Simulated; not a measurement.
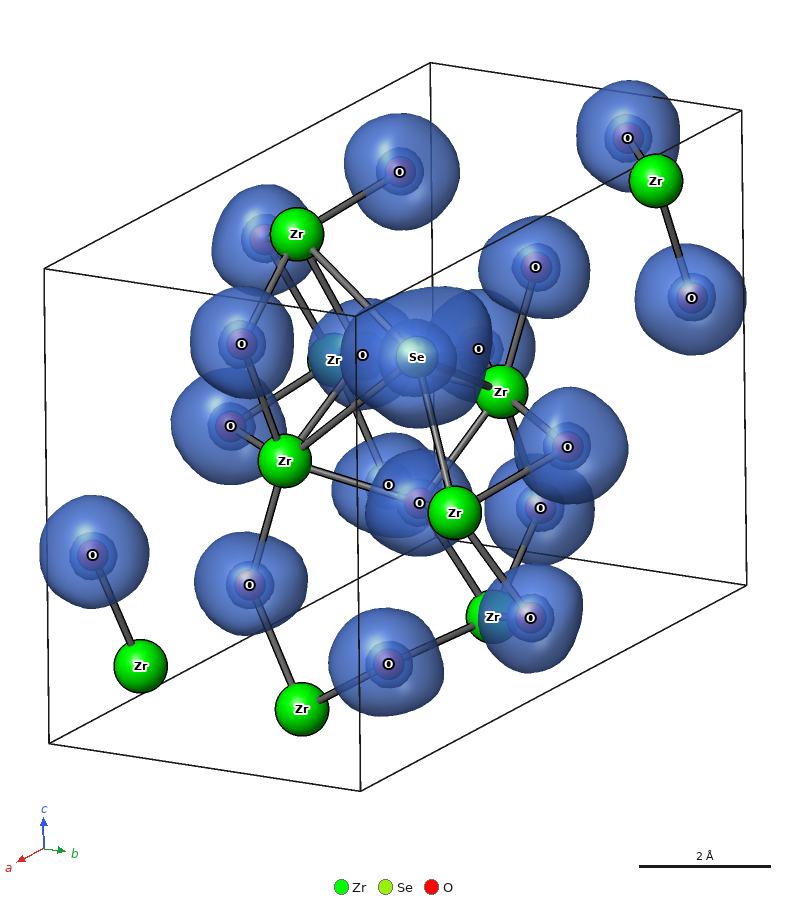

The picture shows: Zr$_{8}$SeO$_{15}$ (cell with a defect). Isosurface of the electron localisation function at 0.7 (blue), seen at an oblique angle. Only the valence region is drawn (cores and ρ < 0.01 e/Å³ removed). Sticks mark near contacts.

These are results of DFT PBEsol, scalar-relativistic, plane waves, PAW, not measurements.

Core electrons are frozen (PAW), and the valence fields are smoothed inside the atomic spheres.

### Identify the bonds, lone pairs and shells in this picture.

The surface consists of 15 regions wrapped around O (the valence shell of each) and one region wrapped around Se (its valence shell), counted in one cell of 24 atoms. Regions shared between cells count once. Along the contacts the grid gives the following. Zr–O (2.02 Å): the ELF peaks at about 0.85 in the valence shell of O, 0.6 Å from its nucleus, and drops to about 0.25 between the two atoms (no shared electron pair shows on this line). Zr–Se (2.44 Å): the ELF is about 0.45 at the midpoint.

### Does the calculation make it a metal, or give it a gap?

It is gapped, with a Kohn–Sham gap of 2.5 eV on the k-point mesh (the band edges may lie off the mesh, which would make the gap smaller).

Run time: the PBEsol relaxation behind this (24 atoms in its input) took 38 s on 8 threads of Arm Neoverse V1, with a peak memory of 1 GiB. Command: `dft run input.yaml --threads 8 --pin off --max-ram 16384MiB --backend cpu --events-out ev --progress --plain --runs-dir out`. The host was shared, and the program was a development build.
